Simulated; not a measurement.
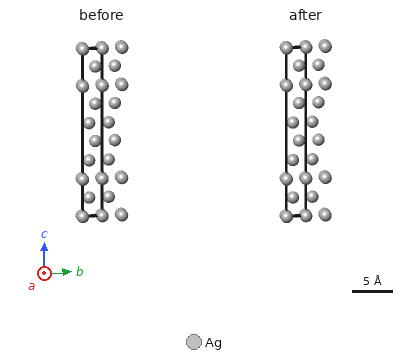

The structure of a crystal of Ag (a generated structure, set up in C2/m) before (left) and after (right) a relaxation, at one scale.

A spheres-only model of the conventional cell (3 times the calculation's cell), repeated 1 × 2 × 1 with one cell outlined, seen from a free direction. Lengths and directions refer to the drawn axes.

Case: Na → Ag on all its sites, cell and atoms relaxed.

Level of theory: DFT PBE, scalar-relativistic, plane waves, PAW.

Input file:
```yaml
crystal:
  lattice:
    - [2.5359325885, -1.4943695829, 0.0053070108]
    - [2.5359325885, 1.4943695829, 0.0053070108]
    - [-1.7135826369, 0.0, 7.1331120934]
  atoms:
    - { symbol: Ag, position: [0.0, 0.0, 0.0] }
    - { symbol: Ag, position: [0.2233516683, 0.2233516683, 0.6669021798] }
    - { symbol: Ag, position: [0.7766483317, 0.7766483317, 0.3330978202] }
basis:
  ecutwfc: 420
kpoints:
  mp_grid: { grid: [16, 16, 6] }
hamiltonian:
  xc: pbe
scf:
  occupations: { method: gaussian, width: 0.1 }
output:
  forces: true
  stress: true
  eigenvalues: true
relax:
  adjacent_minimum: "off"
  f_tol: 0.01
  max_steps: 60
  cell: { stress_tol: 0.1 }
```

Question: What changed between the two?

Answer: The energy falls by 1.6 meV per atom in 3 accepted moves (4 points after the start). The largest force component goes from 0.016 to 0.0015 eV/Å. Pressure: −0.72 GPa at the start and 0.00 GPa at the end. At 1 point the geometry stayed and the basis and grid were re-selected for the new cell (energy shift of 0.1 meV per atom at most each time). The largest moves relative to the cell, 0.005 Å, are those of Ag2 and Ag3. Ag3 goes along [1 −1 0]. The drawn cell changes as follows: a = b 2.943 → 2.936 Å (−0.2 %), c 21.410 → 21.541 Å (+0.6 %), γ 119.0° → 120.0°; the volume changes by −0.9 %. Among the contacts that change: Ag1–Ag1 2.989 → 2.937 Å, Ag2–Ag3 2.926 → 2.937 Å, Ag1–Ag2 2.922 → 2.932 Å, Ag1–Ag1 (another image) 2.943 → 2.936 Å. The space group (tolerance 0.01 Å) goes from C2/m (No. 12) to R-3m (No. 166).

Run time: the PBE cell relaxation behind this (3 atoms in its input) took 2.4 min on one thread (processor not recorded). The program was a development build.
